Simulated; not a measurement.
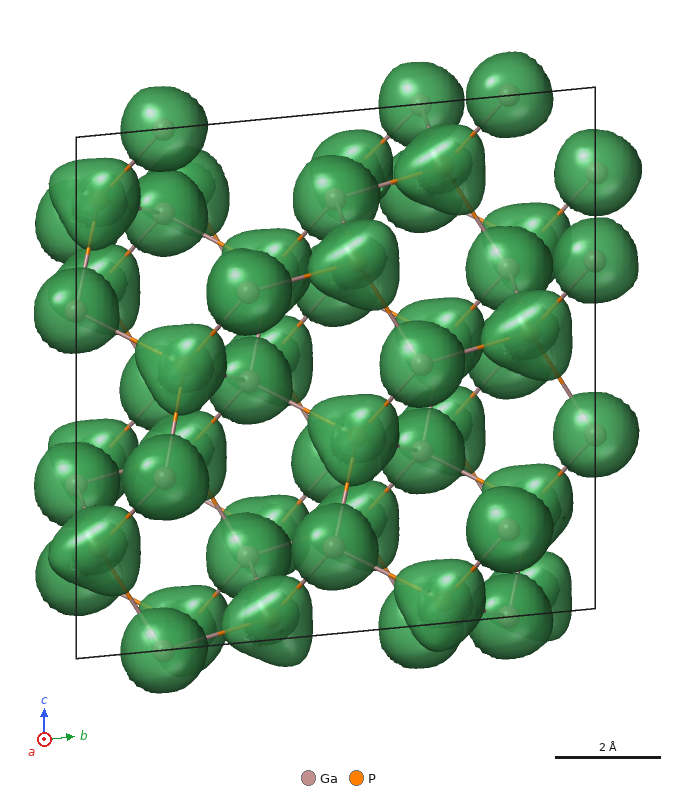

*Ga₂₃P₂₄ (cell with a defect). Isosurface of the valence electron density at 0.6 e/Å³ (green), seen along the a axis. Sticks mark near contacts.*

Spin-polarised.

The calculation used DFT PBE, scalar-relativistic, plane waves, PAW.

**How is the density connected at this value?**

At this value the density breaks into separate islands; it holds about 60 % of the electrons treated as valence (semicore included). It bridges none of the near contacts. It is pinched off along the sampled Ga–P (2.37 Å) contacts. On the grid the lowest density along these lines, outside the cores, is 0.52 e/Å³ (Ga–P, 2.37 Å).

Run time: the PBE relaxation behind this needed 2.7 min of wall time on 4 threads of virtual AMD Turin (Zen 5). Shared host; development build.
